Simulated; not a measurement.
## Electronic structure of SnO$_{2}$ in real space

Input

```
crystal:
  lattice:
    - [1.6170930752, 0.9336291223, 4.800592584]
    - [-1.6170930752, 0.9336291223, 4.800592584]
    - [0.0, -1.8672582446, 4.800592584]
  atoms:
    - { symbol: Sn, position: [0.5, 0.5, 0.5] }
    - { symbol: O, position: [0.76283, 0.76283, 0.76283] }
    - { symbol: O, position: [0.23717, 0.23717, 0.23717] }
hamiltonian:
  xc: pbe
  pseudopotentials: { kind: paw }
kpoints:
  mp_grid: { grid: [10, 10, 10] }
  band_path:
    path:
      - [[0.0, 0.0, 0.0], [0.5, 0.0, 0.0], [0.5, 0.1918821804, -0.1918821804]]
      - [[0.8081178196, 0.5, 0.1918821804], [0.5, 0.5, 0.5], [0.0, 0.0, 0.0], [0.3459410902, 0.0, -0.3459410902]]
      - [[0.6540589098, 0.3459410902, 0.0], [0.5, 0.5, 0.0], [0.6540589098, 0.6540589098, 0.1918821804], [0.5, 0.5, 0.5]]
      - [[0.5, 0.0, 0.0], [0.8081178196, 0.3459410902, 0.3459410902]]
    npoints: 14
scf:
  occupations: { method: fermi_dirac, width: 0.05 }
  n_extra_bands: 7
output:
  forces: true
  stress: true
  eigenvalues: true
  fatbands: false
  write_density: true
  write_potential: true
  elf: true
  volumetric_format: npy
```

Run with:

```sh
dft run input.yaml --threads 2 --pin off --max-ram 5632MiB --backend cpu --events-out ev --progress --plain --runs-dir out
```

Below, planes, directions and counts refer to the conventional cell (a = 3.23 Å, b = 3.23 Å, c = 14.40 Å, α = 90.00°, β = 90.00°, γ = 120.00°).

Space group R-3m; a structure from a database of computed crystals, not necessarily the ambient phase.

The calculation used Kohn-Sham DFT of a periodic cell, PBE, built-in PAW.

In a PAW calculation such maps are meaningful between the atoms, not at the nuclei.

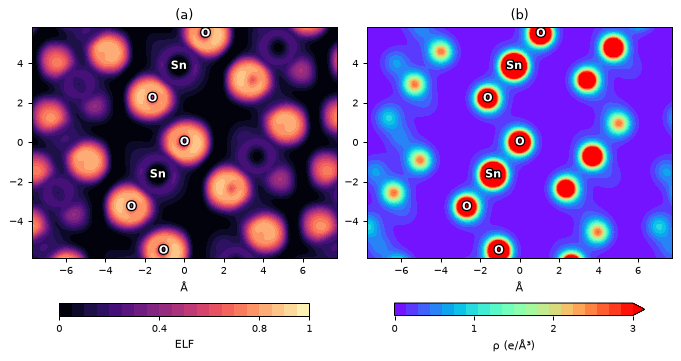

Figure 1. (a) electron localisation function; (b) valence pseudo-density on the (111) plane of the conventional cell.

Question: Interpret the plot.

Answer:
- The plane passes through Sn and O nuclei.
- Atoms just off the plane (Sn, 0.4 Å away and O, 0.3 Å away) can leave unmarked features too.
- Sn–O (2.13 Å): ρ is about 0.6 e/Å³ halfway; the ELF peaks at about 0.80 in the valence shell of O, 0.6 Å from its nucleus, and is about 0.25 at the midpoint (no localised pair shows between them).
- Between the atoms the lowest density in this plane is 0.006 e/Å³.
- The ELF also peaks beside O, away from the bonds: lone-pair regions.

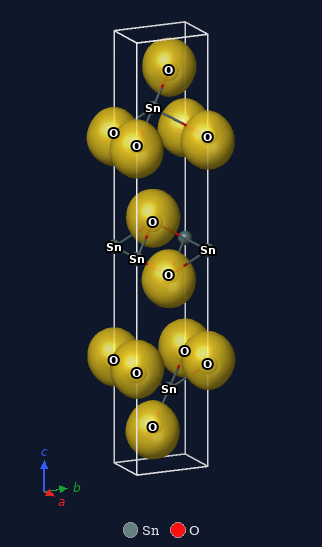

Figure 2. Isosurface of the ELF at 0.65 (yellow), seen slightly off an axis. Only the valence region is drawn (cores and ρ < 0.01 e/Å³ removed). Sticks mark near contacts.

Question: Where are the electrons localised?

Answer: The surface consists of six regions wrapped around O (the valence shell of each), counted in one cell of 9 atoms. Regions shared between cells count once.

Question: Does the calculation give a band gap?

Answer: It is gapped, with a Kohn–Sham gap of 1.9 eV on the k-point mesh (the band edges may lie off the mesh, which would make the gap smaller).

Run time: the PBE band structure behind this (3 atoms in its input) took 4.5 s of wall time on 2 threads of Arm Neoverse V1, with a peak memory of 0.37 GiB. The host was shared, and the program was a development build.
